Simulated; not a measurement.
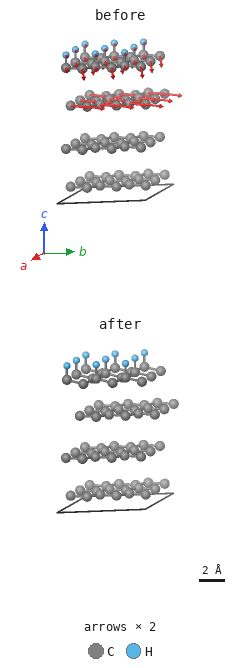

The structure of a slab of composition HC8 (cut from the Fmmm phase) before (top) and after (bottom) a constrained relaxation, at one scale. The red arrows give the displacements, 2 times their true length.

Style: ball-and-stick. Shown: the 3 × 3 repeat of the cell, outlined in the plane, without the vacuum, slightly off an axis.

Case: H put at a top C site. The slab is the (0 0 1) face of C with H on it. 4 atoms are held fixed.

The calculation used an electronic-structure code, DFT PBE+D3(BJ), scalar-relativistic, plane waves, PAW. Settings: plane-wave cutoff 420 eV; k-point mesh 12 × 12 × 1; occupations gaussian; smearing width 0.1 eV; no spin polarisation; dipole correction; atoms relaxed in a fixed cell; force threshold 0.03 eV/Å; at most 70 steps.

> What changed between the two?

The energy falls by 0.600 eV per cell of the calculation in 14 geometry steps. The largest force component goes from 3.1 to 0.013 eV/Å. The forces were under the threshold at step 7 (counted from 0), but the run went on from there. The largest moves, 0.79 Å, are those of C atoms. Largest moves by element: C 0.79 Å, H 0.17 Å. The cell stays as it was. Some distances before and after: C–H 1.080 → 1.174 Å, C–C 1.423 → 1.448 Å. Among the angles between lasting bonds that change: C–C–H 90.0° → 100.6°, C–C–C 120.0° → 116.7°. Cost: 6 min on 2 threads of Intel(R) Xeon(R) Processor @ 2.50GHz (Skylake/Cascade Lake) (shared host), peak memory 0.5 GiB.

Limits of the set-up: the periodic images lie only 2.5 Å apart, so the values are limited by the cell's size.
